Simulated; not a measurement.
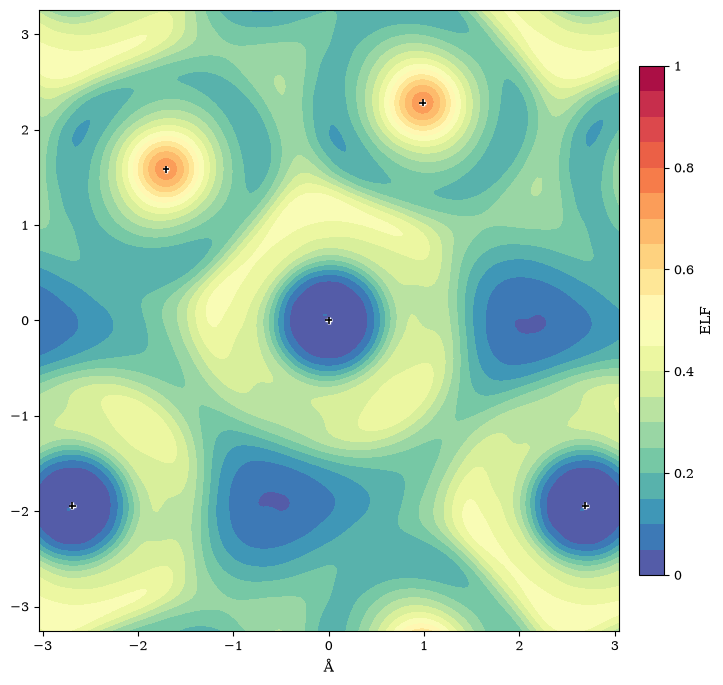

The ELF on a plane through atoms (crosses mark nuclei in the plane).

All numbers below come from Kohn-Sham DFT of a periodic cell, PBEsol, built-in PAW.

Candidates:
A. Ge, a = 2.77 Å, b = 4.89 Å, c = 2.65 Å, α = 90.00°, β = 90.00°, γ = 90.00°. Space group Cmmm; a cell that goes back to a database of computed crystals (as listed there, or changed since), not necessarily the ambient phase; computed pressure about 2 GPa in this cell.
B. NiGe, a = 5.38 Å, b = 3.43 Å, c = 5.81 Å, α = 90.00°, β = 90.00°, γ = 90.00°. Space group Pnma; computed pressure about −3 GPa in this cell.

**Which system is this?**

Candidate B: NiGe on the (010) plane of the conventional cell, which holds Ge and Ni. Ni–Ge (2.33 Å): the ELF is about 0.40 at the midpoint. Ni–Ge (2.49 Å): the ELF is about 0.40 at the midpoint.

Wall-clock times: PBEsol single point (8 atoms), 8.8 s on 4 threads; PBEsol cell relaxation, 13 s on 2 threads. They ran on Arm Neoverse V1. Each time covers all that its run computed. The hosts were shared, so the times are rough. The program was a development build.
